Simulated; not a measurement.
Consider Te2Mo.

```yaml
crystal:
  lattice:
    - [3.55638, 0.00000, 0.00000]
    - [-1.77819, 3.07992, 0.00000]
    - [0.00000, 0.00000, 40.00379]
  atoms:
    - { symbol: Te, position: [0.33333, 0.66667, 0.33226] }
    - { symbol: Te, position: [0.33333, 0.66667, 0.94957] }
    - { symbol: Te, position: [0.66667, 0.33333, 0.14083] }
    - { symbol: Te, position: [0.66667, 0.33333, 0.75812] }
    - { symbol: Te, position: [0.66667, 0.33333, 0.05043] }
    - { symbol: Te, position: [0.66667, 0.33333, 0.66774] }
    - { symbol: Te, position: [0.33333, 0.66667, 0.24188] }
    - { symbol: Te, position: [0.33333, 0.66667, 0.85917] }
    - { symbol: Mo, position: [0.66667, 0.33333, 0.28709] }
    - { symbol: Mo, position: [0.66667, 0.33333, 0.90437] }
    - { symbol: Mo, position: [0.33333, 0.66667, 0.09563] }
    - { symbol: Mo, position: [0.33333, 0.66667, 0.71291] }
```

Space group P-3m1; a structure from a database of computed crystals, not necessarily the ambient phase.

All numbers below come from Kohn-Sham DFT of a periodic cell, PBE, built-in PAW.

> What will maps of the valence pseudo-density and electron localisation function show?

Te–Mo (2.74 Å): ρ is about 0.44 e/Å³ halfway; the ELF peaks at about 0.65 in the valence shell of Te, 1.2 Å from its nucleus, and is about 0.55 at the midpoint.

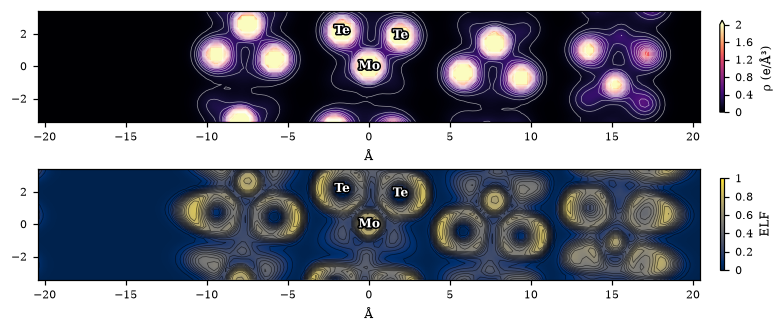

Computed valence pseudo-density and electron localisation function on the (111) plane of the conventional cell, in this order. Atoms just off the plane (Te, 0.3 Å away and Mo, 0.3 Å away) can leave unmarked features too.

The density is the valence pseudo-density of a PAW calculation; it isn't the true density close to the nuclei.

Time and hardware: the PBE cell relaxation behind this (12 atoms in its input) needed 71 s of wall time on 4 threads of Arm Neoverse V1, with a peak memory of 1.4 GiB. The command was `dft run input.yaml --threads 4 --pin off --max-ram 11264MiB --backend cpu --events-out ev --progress --plain --runs-dir out`. The host was shared, and the program was a development build.
